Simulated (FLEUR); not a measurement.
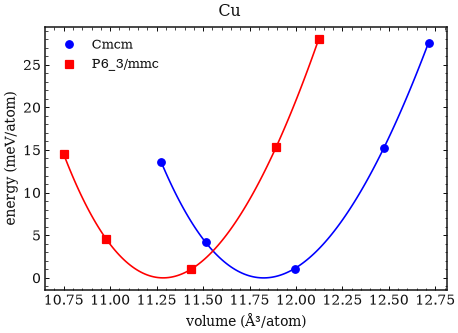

Plotted: energy against volume, with one curve for each structure, for Cu. Each energy curve has its own zero, so the curves don't rank the structures.

How it was computed, with FLEUR MaX-R8.1 (later development tree): all-electron LAPW DFT, no spin polarisation; energies at scaled volumes of the given cell, shape and fractions fixed, counted from the fit's minimum, third-order Birch-Murnaghan fit. Level: SCAN.

```
       setting         value
   occupations   Fermi–Dirac
smearing width       0.05 eV
    potentials  all electron
```

Settings that differ: Cmcm: k mesh 11×11×11; P6_3/mmc: k mesh 12×12×7.

**Order the curves by fitted equilibrium volume, smallest first.**

P6_3/mmc 11.285, Cmcm 11.826 Å³/atom.

**Order the curves by fitted bulk modulus, smallest first.**

Cmcm 153.6, P6_3/mmc 166.2 GPa.

Note: the atomic fractions, and in a volume scan the shape, are frozen while scaling, which makes layered, chain and framework solids too stiff.
